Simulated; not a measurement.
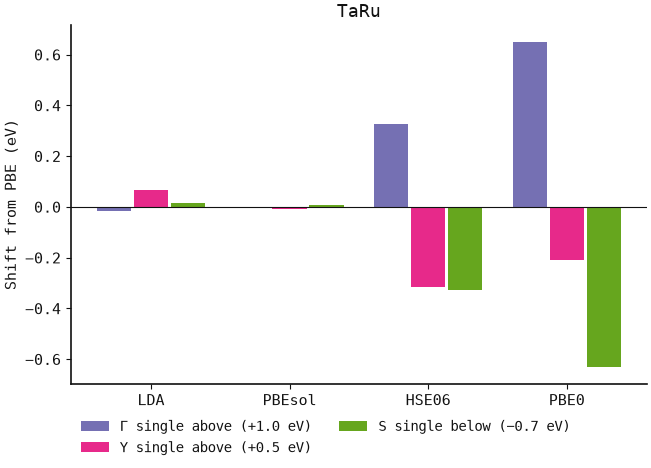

Levels near the Fermi level of TaRu, space group Cmmm, 2 atoms in the primitive cell (a = 2.87 Å, b = 2.87 Å, c = 4.16 Å, α = 90.00°, β = 90.00°, γ = 109.53°), a metal, by five methods on one cell, as shifts from PBE. Each level is counted from the Fermi level of its run and named by k point, degeneracy (spin aside) and side; the legend gives its PBE energy. In reduced coordinates of the cell that was run, Y is (−0.5, 0.5, 0) and S is (0, 0.5, 0).

> Which method departs most from PBE, and how?

PBE0: it moves Γ single above by +0.65 eV, Y single above by −0.21 eV and S single below by −0.63 eV. Exact exchange pushes filled levels down from the Fermi level and so widens the occupied bands.

```
method  Γ single above (eV)  Y single above (eV)  S single below (eV)
   LDA                 0.97                 0.60                −0.73
   PBE                 0.99                 0.53                −0.75
PBEsol                 0.99                 0.53                −0.74
 HSE06                 1.32                 0.22                −1.08
  PBE0                 1.64                 0.32                −1.38
```

Settings. LDA: built-in PAW, 10×10×7 k mesh, 420 eV cutoff, Fermi-Dirac smearing of 0.05 eV. PBE: built-in PAW, 10×10×7 k mesh, 420 eV cutoff, Fermi-Dirac smearing of 0.05 eV. PBEsol: built-in PAW, 10×10×7 k mesh, 420 eV cutoff, Fermi-Dirac smearing of 0.05 eV. HSE06: built-in PAW, 6×6×4 k mesh, 420 eV cutoff, Fermi-Dirac smearing of 0.05 eV. PBE0: built-in PAW, 6×6×4 k mesh, 420 eV cutoff, Fermi-Dirac smearing of 0.05 eV. No run carries moments or holds spin-orbit coupling.

Spin-orbit coupling is left out, which matters for Ta. The cell comes from a database of computed structures, and whether it is the stable form of this composition wasn't checked. LDA, PBEsol, HSE06 and PBE0: the PAW data sets were made with another functional. HSE06 and PBE0: the k mesh is coarse, so the values aren't converged, least of all with exact exchange. PBE0: unscreened exact exchange wrongly thins out the states at the Fermi level of a metal. The meshes or smearings differ, which moves the Fermi levels by some hundredths of an eV or more.

Wall-clock times with 2 atoms in the input: PBE single point, 1.9 s on 2 threads; LDA single point, 9.3 s on 2 threads; PBEsol single point, 17 s on 2 threads; HSE06 single point, 27 s on one NVIDIA H100 GPU, with 2 threads; PBE0 single point, 30 s on 2 threads. They ran on 2 threads of various AMD EPYC, Arm Neoverse and Intel Xeon processors, plus one NVIDIA H100 GPU for one of the runs. Launch command of the longest: `dft run input.yaml --threads 2 --pin off --max-ram 5632MiB --backend cpu --events-out ev --progress --plain --runs-dir out`. The times give a sense of scale, and aren't a controlled comparison. The hosts were shared, and the program was a development build.
